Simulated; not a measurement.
**Na3VSO3: field-gradient calculation**

System: Na3VSO3 (16 atoms in the cell).
Method: DFT, PBE, plane waves, PAW, no spin polarisation.

The structure derives from a Materials Project entry. Figures and captions count atoms from 1; the log counts them from 0 in places.

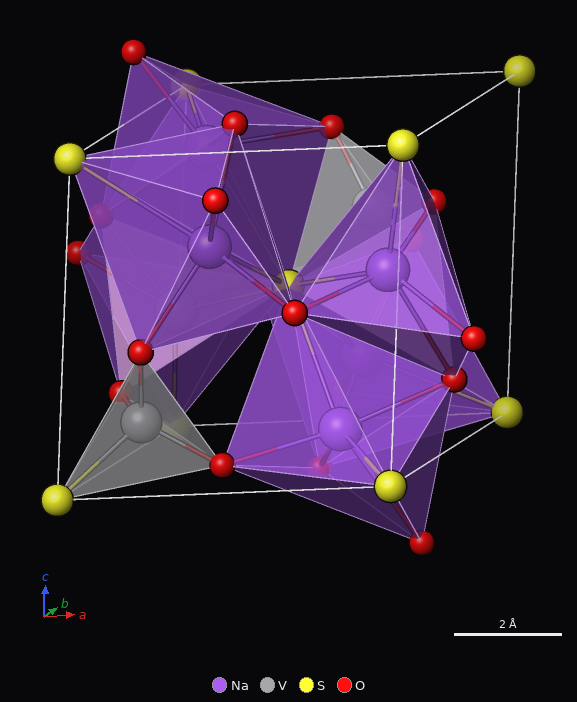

Figure 1. The structure (polyhedral view of the cell of the calculation, seen slightly off an axis; polyhedra are completed across the faces of the cell).

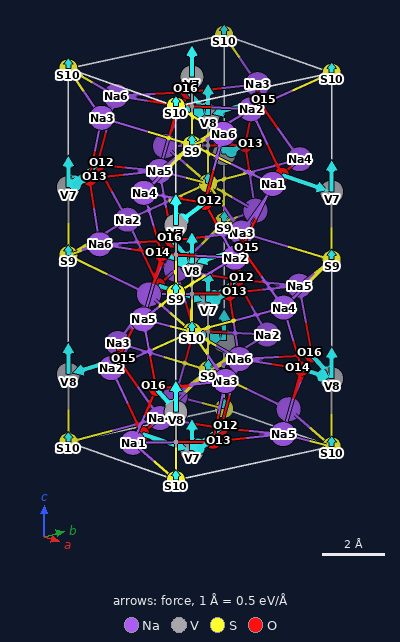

Figure 2. Forces on the atoms as teal arrows (ball-and-stick view of the cell 3 times as large as that of the calculation, set on its symmetry axes, seen slightly off an axis; atoms are numbered from 1 in the order of the input); the smallest are left out. The largest act on all 6 O atoms (0.81 eV/Å); V7, V8 (0.55 eV/Å). The geometry is not a stationary point of this energy.

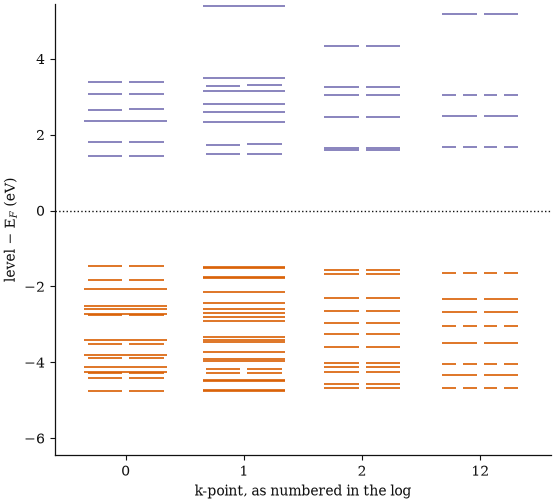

Figure 3. Kohn–Sham levels near the Fermi level (dotted) at the few k-points that the log prints; levels within 0.02 eV of each other stand side by side. Among these points the highest filled and lowest empty levels are 2.90 eV apart, which is the gap on the mesh.

The input and output of the run follow.

### Input
```yaml
crystal:
  lattice:
    - [4.3323993442, 2.5013119276, 4.1254943605]
    - [-4.3323993442, 2.5013119276, 4.1254943605]
    - [0.0, -5.0026238552, 4.1254943605]
  atoms:
    - { symbol: Na, position: [0.706525, 0.39736, 0.093784] }
    - { symbol: Na, position: [0.593784, 0.89736, 0.206525] }
    - { symbol: Na, position: [0.206525, 0.593784, 0.89736] }
    - { symbol: Na, position: [0.39736, 0.093784, 0.706525] }
    - { symbol: Na, position: [0.093784, 0.706525, 0.39736] }
    - { symbol: Na, position: [0.89736, 0.206525, 0.593784] }
    - { symbol: V, position: [0.681629, 0.681629, 0.681629] }
    - { symbol: V, position: [0.181629, 0.181629, 0.181629] }
    - { symbol: S, position: [0.499859, 0.499859, 0.499859] }
    - { symbol: S, position: [0.999859, 0.999859, 0.999859] }
    - { symbol: O, position: [0.537304, 0.721574, 0.916155] }
    - { symbol: O, position: [0.721574, 0.916155, 0.537304] }
    - { symbol: O, position: [0.916155, 0.537304, 0.721574] }
    - { symbol: O, position: [0.221574, 0.037304, 0.416155] }
    - { symbol: O, position: [0.416155, 0.221574, 0.037304] }
    - { symbol: O, position: [0.037304, 0.416155, 0.221574] }
kpoints:
  mp_grid: { grid: [4, 4, 4] }
scf:
  occupations: { method: fermi_dirac, width: 0.02 }
  eigensolver: { kind: davidson }
  mixing: { preconditioner: resta }
hamiltonian:
  xc: pbe
  pseudopotentials: { kind: paw }
output:
  forces: true
  stress: true
  populations: true
  efg:
    quadrupole_moments_barn: { Na: 0.104, V: -0.052, S: -0.0694, O: -0.02558 }
    contact_densities: true
basis:
  precision: f64
```

Run as:
```bash
dft run input.yaml --threads 1 --pin off --max-ram 2560MiB --backend cpu --events-out ev --progress --plain --runs-dir out
```

### What the program printed
```
Engine: dft, aarch64-unknown-linux-gnu
Pseudopotentials: kind: paw
Pseudopotential: Na, paw, valence charge 9, recommended cutoff 420 eV (normal), Na.paw
Pseudopotential: V, paw, valence charge 13, recommended cutoff 420 eV (normal), V.paw
Pseudopotential: S, paw, valence charge 6, recommended cutoff 420 eV (normal), S.paw
Pseudopotential: O, paw, valence charge 6, recommended cutoff 420 eV (normal), O.paw
Functional definition: PBE
  parameter kappa = 0.804
  parameter beta = 0.06672455060314922
  exchange = pbe_x(kappa = kappa, mu = beta*pi^2/3)
  correlation = pbe_c(beta = beta)
Crystal: 16 atoms, lattice volume = 268.240 Å³
Basis set: ecut = 420 eV, 5209 PW (Γ), exchange–correlation on 90×90×90 points (8 copies of the dense FFT grid, shifted against one another)
Bands: 80, of which v1, the nominal top of the filled ones, is band 64 counted from 1 (63 counted from 0)
Symmetry: 6 space group operations
Space group: R3c (ITA 161), of the structure as read, at distance tolerance 6.4e-5 Å
k-points: 13 of 64 (time reversal used)
Non-local potential: Na, projectors of the file, l = 0: 3, l = 1: 2, l = 2: 1
Non-local potential: V, projectors of the file, l = 0: 3, l = 1: 2, l = 2: 3, l = 3: 1
Non-local potential: S, projectors of the file, l = 0: 2, l = 1: 2, l = 2: 2
Non-local potential: O, projectors of the file, l = 0: 2, l = 1: 2, l = 2: 1
PAW form: soft (Blöchl's): semilocal exchange-correlation on the pseudo side does not see the compensation charge
PAW one-centre angular grid: Na, 110 points (default); XC on 64 Gauss nodes
PAW one-centre angular grid: V, 590 points (default); XC on 64 Gauss nodes
PAW one-centre angular grid: S, 110 points (default); XC on 64 Gauss nodes
PAW one-centre angular grid: O, 110 points (default); XC on 64 Gauss nodes
Initial density: superposition of atomic densities (neutral atoms: chi_scale 0, normalization atom), corrected by the library's trained network
Initial wavefunctions: pseudopotential atomic-orbital guess
Functional: x = pbe(κ = 0.804, μ = 0.2195149727645171), c = pbe(β = 0.06672455060314922)
SCF iter   1: F=—  HF=-19967.858753 eV  |F-HF|=—  |Δ(HF+E_count)|=         —  Δρ=2.69e-3  dr2=3.03e-2  ethr=1.77e-3  ⟨swp⟩=7.2  Hψ=4144  notcnv=0
preconditioner: resta → Resta (q_TF=auto, 2.412 Å⁻¹)  ε∞=3.0, the Penn estimate 2.993819645450033  [insulator: Δε(μ)=2.974 eV  Ē_g=16.057 eV  σ=0.020 eV  W_gap=1.00  ℏωp=22.7 eV]
SCF iter   2: F=—  HF=-19967.861063 eV  |F-HF|=—  |Δ(HF+E_count)|=   2.31e-3  Δρ=3.03e-3  dr2=3.03e-2  ethr=2.36e-5  ⟨swp⟩=4.5  Hψ=2877  notcnv=0  defer=1
SCF iter   3: F=—  HF=-19967.858698 eV  |F-HF|=—  |Δ(HF+E_count)|=   2.36e-3  Δρ=1.47e-3  dr2=6.71e-3  ethr=2.36e-5  ⟨swp⟩=4.0  Hψ=2291  notcnv=0
iter 4 solved again at ethr=4.31e-7 eV; its pass at ethr=5.24e-6 eV (dr2=5.51e-4 eV) is discarded
SCF iter   4: F=—  HF=-19967.858368 eV  |F-HF|=—  |Δ(HF+E_count)|=   3.30e-4  Δρ=4.22e-4  dr2=5.36e-4  ethr=4.31e-7  ⟨swp⟩=2.0  Hψ=3906  notcnv=0
SCF iter   5: F=—  HF=-19967.858642 eV  |F-HF|=—  |Δ(HF+E_count)|=   2.73e-4  Δρ=1.05e-4  dr2=4.59e-5  ethr=4.18e-7  ⟨swp⟩=3.0  Hψ=2216  notcnv=0
SCF iter   6: F=—  HF=-19967.858677 eV  |F-HF|=—  |Δ(HF+E_count)|=   3.52e-5  Δρ=4.15e-5  dr2=5.59e-6  ethr=3.59e-8  ⟨swp⟩=3.0  Hψ=2195  notcnv=0
SCF iter   7: F=—  HF=-19967.858679 eV  |F-HF|=—  |Δ(HF+E_count)|=   2.16e-6  Δρ=1.28e-5  dr2=5.31e-7  ethr=4.37e-9  ⟨swp⟩=3.0  Hψ=2047  notcnv=0
SCF iter   8: F=-19967.858679 eV  HF=-19967.858679 eV  |F-HF|=2.50e-9  |Δ(HF+E_count)|=   1.70e-7  Δρ=2.47e-6  dr2=1.72e-8  ethr=4.15e-10  ⟨swp⟩=3.0  Hψ=2240  notcnv=0
SCF 1 converged in 8 iterations: F = -19967.858679 eV  dr2 = 1.72e-8
  Residual-converged pass: ⟨swp⟩=3.0  Hψ=2595  notcnv=0  max |occ|·‖R‖ = 4.9e-6 eV (tolerance 6.7e-6 eV)  dr2=1.83e-8  dr2_onsite=1.86e-9  max |Δocc| = 0.0e0
  greatest PAW one-centre occupation: 1.000 electrons in one spin orbital (limit 2), on the V atom at site 7 (counted from 0), in its partial waves of l = 0
SCF converged after 8 iterations
Free energy (F): -19967.858679 eV
Harris-Foulkes:  -19967.858679 eV  (|F-HF|=2.50e-9)
Internal energy: -19967.858679 eV  (E = F + TS)
E sigma→0 (E₀):  -19967.858679 eV
Fermi energy:    4.561197 eV
--- Per-component energies (eV) ---
  E_band       = -2007.603346
  E_kinetic    = 2657.389564
  E_local      = -14137.644362  (includes V_loc(G=0)·N_el)
  E_nonlocal   = 934.077392
  E_hartree    = 5379.733163
  E_xc         = -1134.127610
  E_vxc        = -1373.436183  (∫ρ·V_xc dr)
  E_paw        = -5945.998195  (= ΣΔE_a)
  E_vpaw       = -847.465391  (= ΣTr[D̂ρ^β])
  E_aug_tail   = 0.014836  (compensation charges beyond the density's cutoff)
  E_ewald      = -7721.303465
  E_smearing   = -0.000000  (= −TS)
  E_closure    = 0.000000  (closes the sum)
  Σ components = -19967.858679   (vs F -19967.858679, Δ=0.00e0)
--- Forces (eV/Å), atoms counted from 1 ---
  atom   1  Na    -0.01167848     0.02463850     0.00515762
  atom   2  Na    -0.02717680    -0.00220539     0.00515762
  atom   3  Na     0.01549832    -0.02243311     0.00515762
  atom   4  Na     0.02717680    -0.00220539     0.00515762
  atom   5  Na    -0.01549832    -0.02243311     0.00515762
  atom   6  Na     0.01167848     0.02463850     0.00515762
  atom   7  V      0.00000000    -0.00000000     0.54789809
  atom   8  V      0.00000000    -0.00000000     0.54789809
  atom   9  S     -0.00000000    -0.00000000     0.18708605
  atom  10  S      0.00000000     0.00000000     0.18708605
  atom  11  O      0.38844446     0.66015701    -0.25016048
  atom  12  O      0.37749051    -0.66648127    -0.25016048
  atom  13  O     -0.76593497     0.00632426    -0.25016048
  atom  14  O     -0.38844446     0.66015701    -0.25016048
  atom  15  O     -0.37749051    -0.66648127    -0.25016048
  atom  16  O      0.76593497     0.00632426    -0.25016048
  max |Σ_I F_I| component: 4.88e-5 eV/Å
--- Stress (GPa, compression-positive) ---
       -2.325421      -0.000000      -0.000000
       -0.000000      -2.325421       0.000000
       -0.000000       0.000000      -0.913894
  P = ⅓ Tr σ = -1.8549 GPa (-18.549 kbar)
--- PAW observables at the nuclei: V_zz in 10²¹ V/m², potentials from the cell's mean, atoms counted from 1 ---
  atom   1  Na V_zz =    -1.131430   η = 0.1438   by run symmetry: allowed   C_q = -2.8452 MHz
            electrostatic potential = -976.352091 V   contact ρ = 5904.270492 e/Å³
  atom   2  Na V_zz =    -1.131430   η = 0.1438   by run symmetry: allowed   C_q = -2.8452 MHz
            electrostatic potential = -976.352091 V   contact ρ = 5904.270492 e/Å³
  atom   3  Na V_zz =    -1.131430   η = 0.1438   by run symmetry: allowed   C_q = -2.8452 MHz
            electrostatic potential = -976.352091 V   contact ρ = 5904.270492 e/Å³
  atom   4  Na V_zz =    -1.131430   η = 0.1438   by run symmetry: allowed   C_q = -2.8452 MHz
            electrostatic potential = -976.352091 V   contact ρ = 5904.270492 e/Å³
  atom   5  Na V_zz =    -1.131430   η = 0.1438   by run symmetry: allowed   C_q = -2.8452 MHz
            electrostatic potential = -976.352091 V   contact ρ = 5904.270492 e/Å³
  atom   6  Na V_zz =    -1.131430   η = 0.1438   by run symmetry: allowed   C_q = -2.8452 MHz
            electrostatic potential = -976.352091 V   contact ρ = 5904.270492 e/Å³
  atom   7  V  V_zz =    +4.382065   η = 0.0000   by run symmetry: allowed   C_q = -5.5098 MHz
            electrostatic potential = -2684.130111 V   contact ρ = 66018.950639 e/Å³
  atom   8  V  V_zz =    +4.382065   η = 0.0000   by run symmetry: allowed   C_q = -5.5098 MHz
            electrostatic potential = -2684.130111 V   contact ρ = 66018.950639 e/Å³
  atom   9  S  V_zz =    +4.502183   η = 0.0000   by run symmetry: allowed   C_q = -7.5550 MHz
            electrostatic potential = -1630.575810 V   contact ρ = 19766.105878 e/Å³
  atom  10  S  V_zz =    +4.502183   η = 0.0000   by run symmetry: allowed   C_q = -7.5550 MHz
            electrostatic potential = -1630.575810 V   contact ρ = 19766.105878 e/Å³
  atom  11  O  V_zz =    -1.447824   η = 0.7126   by run symmetry: allowed   C_q = +0.8955 MHz
            electrostatic potential = -618.754981 V   contact ρ = 2158.914284 e/Å³
  atom  12  O  V_zz =    -1.447824   η = 0.7126   by run symmetry: allowed   C_q = +0.8955 MHz
            electrostatic potential = -618.754981 V   contact ρ = 2158.914284 e/Å³
  atom  13  O  V_zz =    -1.447824   η = 0.7126   by run symmetry: allowed   C_q = +0.8955 MHz
            electrostatic potential = -618.754981 V   contact ρ = 2158.914284 e/Å³
  atom  14  O  V_zz =    -1.447824   η = 0.7126   by run symmetry: allowed   C_q = +0.8955 MHz
            electrostatic potential = -618.754981 V   contact ρ = 2158.914284 e/Å³
  atom  15  O  V_zz =    -1.447824   η = 0.7126   by run symmetry: allowed   C_q = +0.8955 MHz
            electrostatic potential = -618.754981 V   contact ρ = 2158.914284 e/Å³
  atom  16  O  V_zz =    -1.447824   η = 0.7126   by run symmetry: allowed   C_q = +0.8955 MHz
            electrostatic potential = -618.754981 V   contact ρ = 2158.914284 e/Å³
--- Band table (eV; the first three rows and the last of 13) ---
  k-point 0: bands = ["-60.6690", "-60.6690", "-46.6083", "-46.6068", "-46.6068", "-46.6052", "-46.6052", "-46.6040", "-34.6415", "-34.6415", "-34.6414", "-34.6414", "-34.4712", "-34.4712", "-18.5809", "-18.5809", "-18.5803", "-18.5640", "-18.5640", "-18.5567", "-18.5471", "-18.5395", "-18.5395", "-18.5270", "-18.5270", "-18.5245", "-18.5168", "-18.5168", "-18.4968", "-18.4849", "-18.4849", "-18.4804", "-13.3002", "-13.1486", "-12.8786", "-12.8786", "-12.8107", "-12.8107", "-7.0418", "-7.0065", "-0.1933", "-0.1933", "0.1390", "0.1390", "0.2753", "0.2753", "0.3094", "0.4341", "0.6852", "0.6852", "0.7589", "1.0526", "1.0526", "1.1607", "1.8083", "1.8083", "1.8461", "1.9563", "2.0383", "2.4884", "2.7283", "2.7283", "3.1091", "3.1091", "6.0058", "6.0058", "6.3567", "6.3567", "6.9284", "7.2224", "7.2372", "7.6394", "7.6394", "7.9517", "7.9517", "10.3370", "10.3370", "10.7313", "10.7313", "11.3148"]
  k-point 1: bands = ["-60.6690", "-60.6690", "-46.6081", "-46.6070", "-46.6066", "-46.6054", "-46.6051", "-46.6042", "-34.6415", "-34.6415", "-34.6414", "-34.6414", "-34.4712", "-34.4712", "-18.5816", "-18.5814", "-18.5746", "-18.5640", "-18.5627", "-18.5548", "-18.5479", "-18.5437", "-18.5397", "-18.5320", "-18.5259", "-18.5249", "-18.5148", "-18.5147", "-18.4968", "-18.4871", "-18.4843", "-18.4817", "-13.2739", "-13.1644", "-12.8783", "-12.8713", "-12.8216", "-12.8169", "-7.0387", "-7.0138", "-0.1858", "-0.1645", "0.0733", "0.1029", "0.2861", "0.2886", "0.3843", "0.3903", "0.5953", "0.6464", "0.8370", "1.0865", "1.1470", "1.2206", "1.6377", "1.7655", "1.8717", "1.9573", "2.1186", "2.4165", "2.7800", "2.8057", "3.0469", "3.0777", "6.0506", "6.0576", "6.2978", "6.3101", "6.8835", "7.1685", "7.3794", "7.6995", "7.8501", "7.8562", "8.0651", "9.9529", "10.4828", "10.5334", "10.8316", "11.0173"]
  k-point 2: bands = ["-60.6690", "-60.6690", "-46.6075", "-46.6075", "-46.6060", "-46.6060", "-46.6047", "-46.6047", "-34.6414", "-34.6414", "-34.6414", "-34.6414", "-34.4712", "-34.4712", "-18.5822", "-18.5822", "-18.5648", "-18.5648", "-18.5575", "-18.5575", "-18.5491", "-18.5491", "-18.5386", "-18.5386", "-18.5251", "-18.5251", "-18.5128", "-18.5128", "-18.4935", "-18.4935", "-18.4831", "-18.4831", "-13.2142", "-13.2142", "-12.8681", "-12.8681", "-12.8303", "-12.8303", "-7.0283", "-7.0283", "-0.1185", "-0.1185", "-0.0111", "-0.0111", "0.2970", "0.2970", "0.4362", "0.4362", "0.5538", "0.5538", "0.9712", "0.9712", "1.3181", "1.3181", "1.5930", "1.5930", "1.9169", "1.9169", "2.2577", "2.2577", "2.8889", "2.8889", "2.9816", "2.9816", "6.1524", "6.1524", "6.1970", "6.1970", "7.0141", "7.0141", "7.6029", "7.6029", "7.8174", "7.8174", "8.9031", "8.9031", "10.5699", "10.5699", "10.9117", "10.9117"]
  k-point 12: bands = ["-60.6690", "-60.6690", "-46.6061", "-46.6061", "-46.6061", "-46.6061", "-46.6060", "-46.6060", "-34.6414", "-34.6414", "-34.6414", "-34.6414", "-34.4712", "-34.4712", "-18.5704", "-18.5704", "-18.5600", "-18.5600", "-18.5600", "-18.5600", "-18.5477", "-18.5477", "-18.5424", "-18.5424", "-18.5424", "-18.5424", "-18.5014", "-18.5014", "-18.4918", "-18.4918", "-18.4918", "-18.4918", "-13.1750", "-13.1750", "-12.8679", "-12.8679", "-12.8679", "-12.8679", "-7.0351", "-7.0351", "-0.1078", "-0.1078", "-0.1078", "-0.1078", "0.2372", "0.2372", "0.5228", "0.5228", "0.5228", "0.5228", "1.0739", "1.0739", "1.5131", "1.5131", "1.5131", "1.5131", "1.8761", "1.8761", "2.2230", "2.2230", "2.9104", "2.9104", "2.9104", "2.9104", "6.2360", "6.2360", "6.2360", "6.2360", "7.0522", "7.0522", "7.5966", "7.5966", "7.5966", "7.5966", "9.7373", "9.7373", "10.2791", "10.2791", "10.2791", "10.2791"]
--- Löwdin populations: 16 sites ---
  site symbol       q [e]
     0     Na      8.2714
     1     Na      8.2714
     2     Na      8.2714
     3     Na      8.2714
     4     Na      8.2714
     5     Na      8.2714
     6      V     11.8214
     7      V     11.8214
     8      S      6.7796
     9      S      6.7796
    10      O      6.7828
    11      O      6.7828
    12      O      6.7828
    13      O      6.7828
    14      O      6.7828
    15      O      6.7828
  spilling = 0.003689 (of n_electrons = 128.000000)
```

### File populations.tsv
```
# site	symbol	l	j	q
# orbitals = lowdin
# n_electrons = 128.000000
# spilling = 0.003689
0	Na	0_2S	-	1.989088
0	Na	0_3S	-	0.285232
0	Na	1_2P	-	5.997125
1	Na	0_2S	-	1.989088
1	Na	0_3S	-	0.285232
1	Na	1_2P	-	5.997125
2	Na	0_2S	-	1.989088
2	Na	0_3S	-	0.285232
2	Na	1_2P	-	5.997125
3	Na	0_2S	-	1.989088
3	Na	0_3S	-	0.285232
3	Na	1_2P	-	5.997125
4	Na	0_2S	-	1.989088
4	Na	0_3S	-	0.285232
4	Na	1_2P	-	5.997125
5	Na	0_2S	-	1.989088
5	Na	0_3S	-	0.285232
5	Na	1_2P	-	5.997125
6	V	0_3S	-	1.984128
6	V	0_4S	-	0.393097
6	V	1_3P	-	5.974938
6	V	2_3D	-	3.469271
7	V	0_3S	-	1.984128
7	V	0_4S	-	0.393097
7	V	1_3P	-	5.974938
7	V	2_3D	-	3.469271
8	S	0_3S	-	1.797101
8	S	1_3P	-	4.982484
9	S	0_3S	-	1.797101
9	S	1_3P	-	4.982484
10	O	0_2S	-	1.830495
10	O	1_2P	-	4.952350
11	O	0_2S	-	1.830495
11	O	1_2P	-	4.952350
12	O	0_2S	-	1.830495
12	O	1_2P	-	4.952350
13	O	0_2S	-	1.830495
13	O	1_2P	-	4.952350
14	O	0_2S	-	1.830495
14	O	1_2P	-	4.952350
15	O	0_2S	-	1.830495
15	O	1_2P	-	4.952350
```

### Summary

```json
{"quantity": "outcome", "value": "converged"}
{"quantity": "space group (tolerance 0.01 Å)", "value": "R3c (161)"}
{"quantity": "electrons treated", "value": "128"}
{"quantity": "free energy", "value": "−19967.8587 eV"}
{"quantity": "Fermi energy", "value": "4.561 eV"}
{"quantity": "gap on the k-point mesh", "value": "2.90 eV"}
{"quantity": "pressure", "value": "−1.85 GPa"}
{"quantity": "field gradient V_zz (10²¹ V/m²)", "value": "Na −1.13, Na −1.13, Na −1.13, Na −1.13, Na −1.13, Na −1.13, V 4.38, V 4.38 (the first 8 of 16 sites)"}
{"quantity": "largest force (length of the vector)", "value": "0.806 eV/Å"}
{"quantity": "hardware", "value": "1 thread of Arm Neoverse V1, 24 GiB of memory available, shared host"}
{"quantity": "wall time", "value": "60 s"}
{"quantity": "peak memory", "value": "0.57 GiB"}
```

Settings noted for this run: scf.eigensolver.kind = "davidson", basis.precision = "f64", scf.mixing.preconditioner = "resta".
